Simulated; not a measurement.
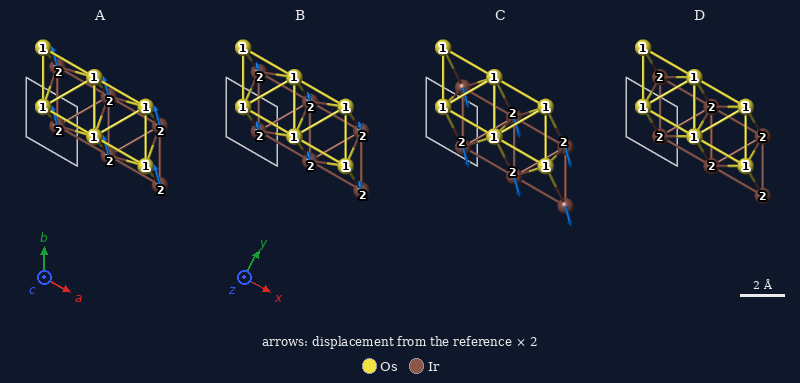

Crystalline IrOs (P-6m2): the whole Ir sublattice is shifted rigidly, along Cartesian [1 -1 0], all else fixed. A ball-and-stick model of the cell of the calculation, repeated 3 × 2 × 2 with one cell outlined, seen along the c axis. Blue arrows: displacements from the reference.

Method: DFT PBEsol, scalar-relativistic, plane waves, PAW. (plane-wave cutoff 420 eV; k-point mesh 21 × 21 × 12; occupations gaussian; smearing width 0.15 eV; no spin polarisation). Energies (free energies at the smearing named) are counted from the cell as listed in its source, which wasn't relaxed.

**Rank the frames from lowest to highest energy.**

Lowest first: D (the displacement 0.00 Å, 0 meV/cell), B (the displacement −0.25 Å, 213 meV/cell), A (the displacement −0.50 Å, 804 meV/cell), C (the displacement 0.50 Å, 888 meV/cell). Over the whole scan: the lowest computed point lies at the displacement 0.00 Å (0 meV/cell). The curvature at zero is about 7.1 eV/Å² per cell. The well is nearly symmetric. At the highest point the shortest interatomic distance is 2.53 Å, against 2.69 Å in the reference. The distortion takes the space group from P-6m2 to Pm.

Run times: 6 of the runs behind this (PBEsol single point; inputs of 2 atoms) took 7 to 32 s of wall time each (median 24 s), on one thread (processor not recorded). The program was a development build.
